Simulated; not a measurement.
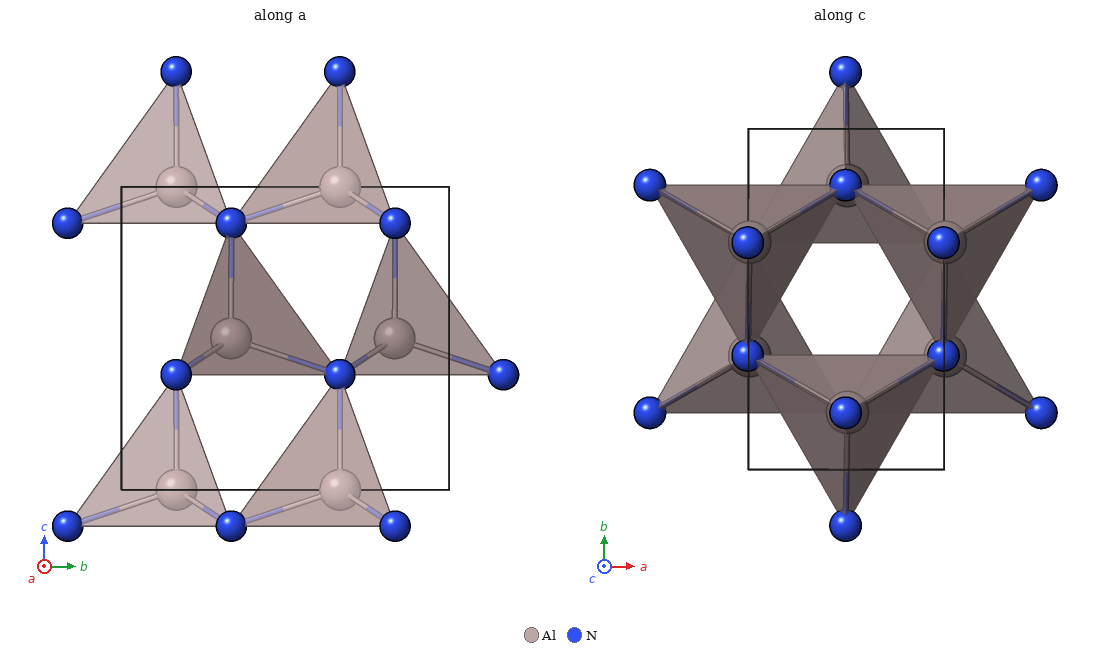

This polyhedral model is shown along the a axis and along the c axis. One conventional unit cell is outlined, and atoms on its boundary appear in each equivalent place. Some neighbours outside the box are added.

AlN, space group Cc (No. 9), a = 3.11 Å, b = 5.38 Å, c = 5.00 Å, α = 90.00°, β = 95.14°, γ = 90.00°.

Theory: DFT r2SCAN, scalar-relativistic, plane waves, PAW. Numerical settings: a cutoff energy of 500 eV, k-points about 0.26 Å⁻¹ apart, Gaussian smearing of 0.02 eV, no spin polarisation.

Q: What is the electronic character?

A: An insulator at this level, with a gap of 4.59 eV.

Q: What pressure does the calculation give for this cell?

A: The computed pressure is -0.2 GPa (stretched: it would shrink). The stress isn't hydrostatic: its largest component is 10.7 GPa in size.

The structure was taken from a structure listed in the Materials Project. Later steps of the study changed the cell or its atoms. It was run through an electronic-structure code as a DFT input.

Time and hardware: the run behind this (4 atoms in its input, 2 SCF iterations) took 29 s (wall time) on one thread of Arm Neoverse V1, with a peak memory of 0.47 GiB. The host was shared, and the program was a development build.
